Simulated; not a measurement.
## MoS2: single-point calculation (part 1 of 2)

The run: single-point calculation of MoS2 (R3m, 3 atoms in the cell). Method and program: DFT LDA+U, scalar-relativistic, plane waves, PAW, Ueff = 4 eV on Mo atom 1 d, spin-polarised.

The structure derives from an entry of the Crystallography Open Database. It belongs to a series of runs on one base structure; here: random orbitals: harmonics, high filling. Figures and captions count atoms from 1; the log counts them from 0 in places.

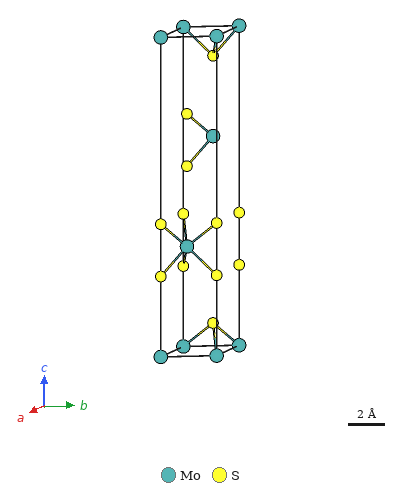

Fig. 1: The structure as given in the input (ball-and-stick view of the cell 3 times as large as that of the calculation, set on its symmetry axes, seen slightly off an axis).

Summary:

```json
{"quantity": "outcome", "value": "converged"}
{"quantity": "space group (tolerance 0.01 Å)", "value": "R3m (160)"}
{"quantity": "electrons treated", "value": "26"}
{"quantity": "free energy", "value": "−6579.8894 eV"}
{"quantity": "Fermi energy", "value": "11.220 eV"}
{"quantity": "gap on the k-point mesh", "value": "0.85 eV"}
{"quantity": "net moment of the cell", "value": "0.00 μB"}
{"quantity": "integrated absolute moment", "value": "0.00 μB"}
{"quantity": "pressure", "value": "1.31 GPa"}
{"quantity": "largest force (length of the vector)", "value": "0.806 eV/Å"}
{"quantity": "hardware", "value": "2 threads of Arm Neoverse V2, 24 GiB of memory available, shared host"}
{"quantity": "wall time", "value": "19 s (CPU time 36 s)"}
{"quantity": "peak memory", "value": "0.41 GiB"}
```

Notes:

Warnings of the run: starting moments were lost or changed; the typed occupations were not kept.

The input:
```yaml
crystal:
  lattice:
    - [1.58149989, 0.91307939, 6.12332821]
    - [-1.58149989, 0.91307939, 6.12332821]
    - [0.0, -1.82615878, 6.12332821]
  atoms:
    - { symbol: Mo, position: [0.0, 0.0, 0.0], spin: 2.0 }
    - { symbol: S, position: [0.7484, 0.7484, 0.7484] }
    - { symbol: S, position: [0.5849, 0.5849, 0.5849] }
basis:
  ecutwfc: 420
  ecutrho_ratio: 4
kpoints:
  mp_grid: { grid: [7, 7, 7] }
hamiltonian:
  xc: lda
  hubbard:
    sites:
      - { site: 0, l: d, u_eff: 4.0, starting_ns: [{ spin: up, occupation_matrix: s0up }, { spin: down, occupation_matrix: s0down }] }
    occupation_matrices:
      s0up:
        matrix:
          - [0.02, 0.0, 0.0, 0.0, 0.0]
          - [0.0, 0.02, 0.0, 0.0, 0.0]
          - [0.0, 0.0, 0.02, 0.0, 0.0]
          - [0.0, 0.0, 0.0, 0.97, 0.0]
          - [0.0, 0.0, 0.0, 0.0, 0.97]
      s0down:
        matrix:
          - [0.02, 0.0, 0.0, 0.0, 0.0]
          - [0.0, 0.02, 0.0, 0.0, 0.0]
          - [0.0, 0.0, 0.02, 0.0, 0.0]
          - [0.0, 0.0, 0.0, 0.02, 0.0]
          - [0.0, 0.0, 0.0, 0.0, 0.02]
    ns_hold: { iters: 12 }
scf:
  occupations: { method: gaussian, width: 0.05 }
  lower_state_search: "off"
  max_iter: 150
output:
  forces: true
  stress: true
  eigenvalues: true
  populations: true
  hubbard: { sites: [{ site: 0, l: d }] }
  write_density: true
  write_potential: true
  elf: true
  volumetric_format: npy
magnetization:
  spin_polarized: true
```

Run as:
```bash
dft run input.yaml --threads 2 --pin off --max-ram 3072MiB --backend cpu --events-out ev --progress --plain --runs-dir out
```

The program's output:
```
basis.fft_grid_basis auto: the FFT boxes are laid along the combinations [[1, -1, 0], [0, 1, 0], [0, -1, 1]] of the cell's own vectors, 3.163, 6.390 and 3.163 Å long. The dense box has 24×45×24 points. Along the cell's own vectors, as sized, it would have 45×45×45, 3.52 times as many. Of the 6 symmetry operations that the crystal satisfies within crystal.symmetry.tolerance (time reversal apart; of a slab, those that keep its plane) the dense box along the cell's own vectors carries 6, and the one as laid loses 4 of those. basis.fft_grid_basis: typed keeps the cell's own vectors: state it where this run's energies or levels are differenced outside the engine with another run's, or held beside a run that keeps those vectors. Those combinations have planes normal to reciprocal vector 3, as the cell's own vectors have. Each planar average written beside output.write_density, output.write_potential has a row for each plane of the box: 24. The volumetric files lie along those combinations, not along the cell's own vectors: a cube or XSF file states them, and fields.json those of NumPy files.
Mo: projections on atomic orbitals take those of the free atom [Ar 3d10] 4s2 4p6 4d5 5s1, of charge +0.00 (hamiltonian.pseudopotentials.projection_atoms); the dataset's partial waves leave at most 6.0e-6 of an orbital's norm unspanned inside its sphere
S: projections on atomic orbitals take those of the free atom [Ne] 3s2 3p4, of charge +0.00 (hamiltonian.pseudopotentials.projection_atoms); the dataset's partial waves leave at most 1.6e-7 of an orbital's norm unspanned inside its sphere
Engine: dft, aarch64-unknown-linux-gnu
Pseudopotentials: kind: paw
Pseudopotential: Mo, paw, valence charge 14, recommended cutoff 420 eV (normal), Mo.paw
Pseudopotential: S, paw, valence charge 6, recommended cutoff 420 eV (normal), S.paw
Functional definition: SPW92
  exchange = slater_x
  correlation = pw_c
Crystal: 3 atoms, lattice volume = 53.054 Å³
Basis set: ecut = 420 eV, 1011 PW (Γ), FFT grids on a1−a2, a2, −a2+a3
Bands: 18, of which v1, the nominal top of the filled ones, is band 13 counted from 1 (12 counted from 0)
Symmetry: 6 space group operations
Space group: R3m (ITA 160), of the structure as read, at distance tolerance 3.8e-5 Å
Magnetic group: BNS 160.65 (UNI 1295), of the structure as read, at distance tolerance 3.8e-5 Å
k-points: 44 of 343 (time reversal used)
Non-local potential: Mo, projectors of the file, l = 0: 3, l = 1: 2, l = 2: 2, l = 3: 1
Non-local potential: S, projectors of the file, l = 0: 2, l = 1: 2, l = 2: 2
PAW form: soft (Blöchl's): semilocal exchange-correlation on the pseudo side does not see the compensation charge
PAW frozen core: Mo, regenerated for the run's functional, and the local potential with it (the file was generated under x = pbe(κ = 0.804, μ = 0.2195149727645171), c = pbe(β = 0.06672455060314922))
PAW frozen core: S, regenerated for the run's functional, and the local potential with it (the file was generated under x = pbe(κ = 0.804, μ = 0.2195149727645171), c = pbe(β = 0.06672455060314922))
PAW one-centre angular grid: Mo, 590 points (default); XC on 64 Gauss nodes
PAW one-centre angular grid: S, 110 points (default); XC on 64 Gauss nodes
Initial density: superposition of atomic densities (chi_scale 0.1, normalization cell)
Starting moments: Σ|m| = 2 μB on 1 of 3 sites
Initial wavefunctions: pseudopotential atomic-orbital guess
Functional: x = slater, c = lda
```
